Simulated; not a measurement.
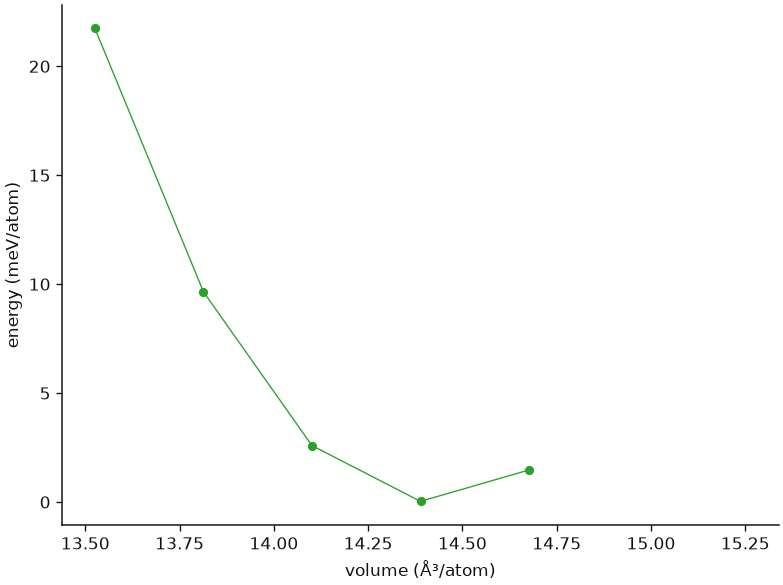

The plot gives the computed energy against volume for InF₃, space group R-3c (No. 167).

Starting cell:
```yaml
crystal:
  lattice:
    - [2.60214, 1.50235, 4.90751]
    - [-2.60214, 1.50235, 4.90751]
    - [0.00000, -3.00469, 4.90751]
  atoms:
    - { symbol: In, position: [0.50000, 0.50000, 0.50000] }
    - { symbol: In, position: [0.00000, 0.00000, 0.00000] }
    - { symbol: F, position: [0.60429, 0.89571, 0.25000] }
    - { symbol: F, position: [0.10429, 0.75000, 0.39571] }
    - { symbol: F, position: [0.75000, 0.39571, 0.10429] }
    - { symbol: F, position: [0.39571, 0.10429, 0.75000] }
    - { symbol: F, position: [0.25000, 0.60429, 0.89571] }
    - { symbol: F, position: [0.89571, 0.25000, 0.60429] }
```

Computed with an electronic-structure code: all-electron LAPW DFT, no spin polarisation; energies at scaled volumes of the given cell, shape and fractions fixed, counted from the fit's minimum, third-order Birch-Murnaghan fit. Level: PBEsol.

| setting | value |
| --- | --- |
| k mesh | 6×6×6 |
| occupations | Fermi–Dirac |
| smearing width | 0.05 eV |
| potentials | all electron LAPW, scalar relativistic |
| program settings | basis error eV/atom 0.001 |

The points at volume 14.96 Å³/atom and 15.25 Å³/atom are left out of the plot. What values does the calculation give there?

| volume (Å³/atom) | energy (meV/atom) |
| --- | --- |
| 14.96 | 6.48 |
| 15.25 | 14.67 |

Note: shape and atomic fractions are frozen while scaling, which makes layered, chain and framework solids too stiff.

The PBEsol equation of state behind this (8 atoms in its input) needed 3.4 min of wall time on 4 threads of Intel Xeon Platinum 8259CL (Skylake/Cascade Lake). The host was shared, so the time is rough. The program was a development build.
